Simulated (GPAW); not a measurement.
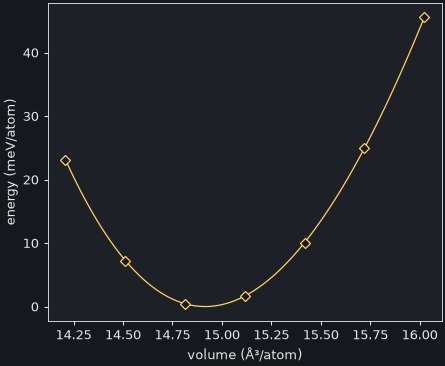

The picture above shows the energy against volume for TiRh, space group Pm-3m (No. 221).

Starting cell:
```yaml
crystal:
  lattice:
    - [3.11520, 0.00000, 0.00000]
    - [0.00000, 3.11520, 0.00000]
    - [0.00000, 0.00000, 3.11520]
  atoms:
    - { symbol: Rh, position: [0.00000, 0.00000, 0.00000] }
    - { symbol: Ti, position: [0.50000, 0.50000, 0.50000] }
```

Calculation (GPAW 26.7.0): PAW DFT in plane waves, on a grid or in atomic orbitals, no spin polarisation; energies at scaled volumes of the given cell, shape and fractions fixed, counted from the fit's minimum, third-order Birch-Murnaghan fit. Level: r2SCAN.

- k mesh: 9×9×9
- occupations: Fermi–Dirac
- smearing width: 0.05 eV
- potentials: GPAW PAW data sets (gpaw data 1.2.1)
- wave cutoff: 600 eV
- program settings: basis pw

This calculation gives: equilibrium volume 14.91 Å³/atom and bulk modulus 203 GPa.

Now Rh is replaced by Pd on all its sites, which gives TiPd in the same structure. The second calculation uses k mesh 8×8×8. Predict the effect.

The equilibrium volume rises from 14.91 to 15.82 Å³/atom (+6.1 %) and the bulk modulus falls from 203 to 163 GPa (−20 %).

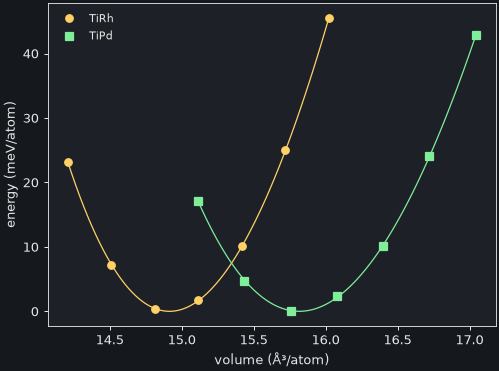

The two results together.

For both, limits of the calculation: the fit and the printed pressures may not fully agree, or the minimum may lie near the end of the range.

V0 and the bulk modulus come from third-order Birch–Murnaghan fits.

Time and hardware: of two timed runs behind this (r2SCAN equation of state; inputs of 2 atoms), the shorter needed 6.6 min of wall time and the longer 6.7 min, on one thread of Arm Neoverse V2. The hosts were shared with other jobs.
